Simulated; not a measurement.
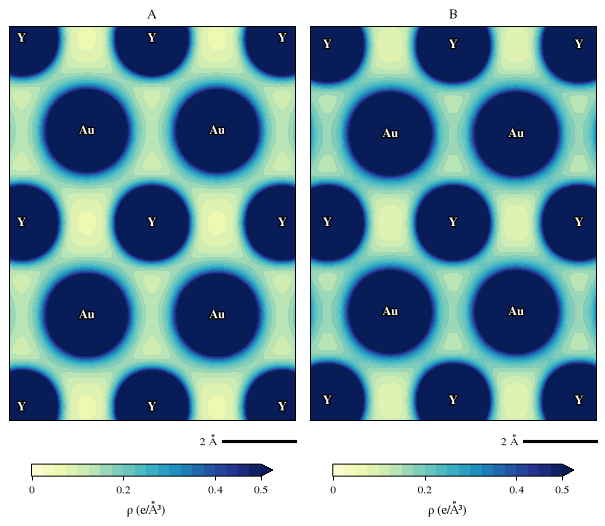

YAu. The valence charge density (pseudo) of two cells that differ in size, on the (11̄0) plane of each (indices in the axes of the calculation cell), at one length scale and on one colour scale; one has 21.4 and the other 23.8 Å³ an atom.

Computed with DFT r2SCAN, scalar-relativistic, plane waves, PAW.

The larger cell:

```
Y Au
1.0
     3.62582    0.00000    0.00000
     0.00000    3.62582    0.00000
     0.00000    0.00000    3.62582
Y Au
1 1
Direct
  0.50000 0.50000 0.50000
  0.00000 0.00000 0.00000
```

The smaller cell: a = 3.501 Å, b = 3.501 Å, c = 3.501 Å, α = 90.00°, β = 90.00°, γ = 90.00°.

**Which panel shows the smaller cell, and what does the compression change?**

Panel B is the smaller cell, by 10 % in volume. From the larger cell to the smaller, Y–Au goes from 3.14 to 3.03 Å, and the density at its midpoint from 0.18 to 0.21 e/Å³; the pressure goes from −3.0 to 8 GPa.

Of two timed runs behind this (inputs of 2 atoms), the shorter took 35 s of wall time and the longer 39 s, on one thread of Arm Neoverse V2. The hosts were shared, and the program was a development build.
